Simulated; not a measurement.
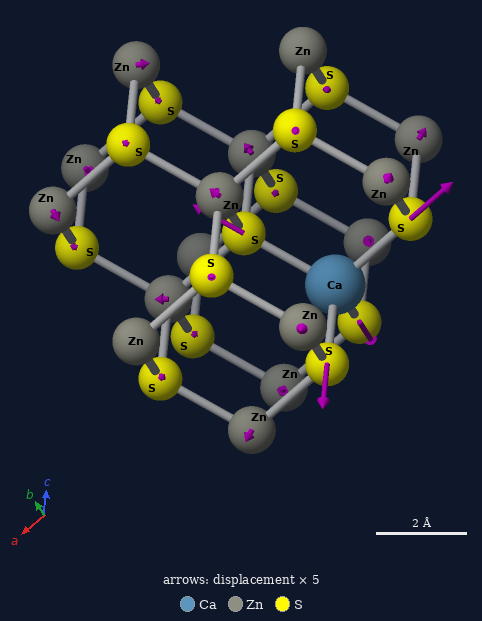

This is a relaxation of a defect cell of composition CaZn$_{15}$S$_{16}$. The starting structure is drawn; purple arrows show the displacements, 5 times their true length.

The picture is a ball-and-stick view of the atoms within 5.0 Å of the atom that moves most (axes of the cell of the calculation (origin shifted)), seen from a free direction.

These are results of an electronic-structure code, DFT PBE, scalar-relativistic, plane waves, PAW, not measurements.

Input
```yaml
crystal:
  lattice:
    - [5.4423574058, 5.4423574058, -5.4423574058]
    - [-5.4423574058, -5.4423574058, -5.4423574058]
    - [-5.4423574058, 5.4423574058, 5.4423574058]
  atoms:
    - { symbol: Ca, position: [0.25, 0.5, 0.25] }
    - { symbol: Zn, position: [0.5, 0.25, 0.25] }
    - { symbol: Zn, position: [0.75, 0.0, 0.25] }
    - { symbol: Zn, position: [0.75, 0.5, 0.75] }
    - { symbol: Zn, position: [0.0, 0.5, 0.5] }
    - { symbol: Zn, position: [0.25, 0.25, 0.5] }
    - { symbol: Zn, position: [0.5, 0.0, 0.5] }
    - { symbol: Zn, position: [0.75, 0.75, 0.5] }
    - { symbol: Zn, position: [1.0, 0.75, 0.25] }
    - { symbol: Zn, position: [0.5, 0.5, 0.0] }
    - { symbol: Zn, position: [0.75, 0.25, 0.0] }
    - { symbol: Zn, position: [0.0, 0.25, 0.75] }
    - { symbol: Zn, position: [0.25, 1.0, 0.75] }
    - { symbol: Zn, position: [0.5, 0.75, 0.75] }
    - { symbol: Zn, position: [0.0, 0.0, 0.0] }
    - { symbol: Zn, position: [0.25, 0.75, 0.0] }
    - { symbol: S, position: [0.25, 0.5, 0.0] }
    - { symbol: S, position: [0.5, 0.25, 0.0] }
    - { symbol: S, position: [0.75, 0.0, 0.0] }
    - { symbol: S, position: [0.75, 0.5, 0.5] }
    - { symbol: S, position: [0.0, 0.5, 0.25] }
    - { symbol: S, position: [0.25, 0.25, 0.25] }
    - { symbol: S, position: [0.5, 0.0, 0.25] }
    - { symbol: S, position: [0.75, 0.75, 0.25] }
    - { symbol: S, position: [0.0, 0.75, 0.0] }
    - { symbol: S, position: [0.5, 0.5, 0.75] }
    - { symbol: S, position: [0.75, 0.25, 0.75] }
    - { symbol: S, position: [0.0, 0.25, 0.5] }
    - { symbol: S, position: [0.25, 0.0, 0.5] }
    - { symbol: S, position: [0.5, 0.75, 0.5] }
    - { symbol: S, position: [0.0, 0.0, 0.75] }
    - { symbol: S, position: [0.25, 0.75, 0.75] }
  host:
    lattice:
      - [0.0, 2.7211787029, 2.7211787029]
      - [2.7211787029, 0.0, 2.7211787029]
      - [2.7211787029, 2.7211787029, 0.0]
    atoms:
      - { symbol: Zn, position: [0.0, 0.0, 0.0] }
      - { symbol: S, position: [0.25, 0.25, 0.25] }
basis:
  ecutwfc: 420
  xc_grid: 2
kpoints:
  mp_grid: { grid: [2, 2, 2], shift: [0.5, 0.5, 0.5] }
hamiltonian:
  xc: pbe
scf:
  occupations: { method: gaussian, width: 0.02 }
output:
  forces: true
  stress: false
  eigenvalues: true
  charged_corrections: { defect_position: [0.25, 0.5, 0.25] }
relax:
  adjacent_minimum: "off"
  f_tol: 0.03
  max_steps: 40
```

Launched with:
```bash
dft run input.yaml --threads 8 --pin off --max-ram 16384MiB --backend cpu --events-out ev --progress --plain --runs-dir out
```

> Which element moves most?

Sulfur: up to 0.27 Å, against 0.06 Å for zinc.

> Describe the change and its energy.

After 2 accepted moves (3 points after the start) the energy has fallen by 1.499 eV per cell of the calculation. The largest force component goes from 1.8 to 0.026 eV/Å. 1 step only repeated the SCF at the same geometry. The largest moves, 0.27 Å, are those of S17, S21, S22 and S30. S30 goes along [1 1 1]. By element the largest moves are S 0.27 Å, Zn 0.06 Å. Ca stays in place. The lattice vectors keep their values. Near-neighbour distances that change, for instance: Ca1–S17 2.357 → 2.623 Å, Zn10–S17 2.357 → 2.328 Å, Zn13–S29 2.357 → 2.338 Å. Bond angles that change, for instance: S19–Zn14–S30 109.5° → 103.6°, Ca1–S17–Zn10 109.5° → 104.3°, Zn10–S17–Zn12 109.5° → 114.1°.

Time and hardware: the PBE relaxation behind this (32 atoms in its input) took 18 s (wall time) on 8 threads of Arm Neoverse V2, with a peak memory of 1.4 GiB. The machine was shared, so the time is rough. The program was a development build.
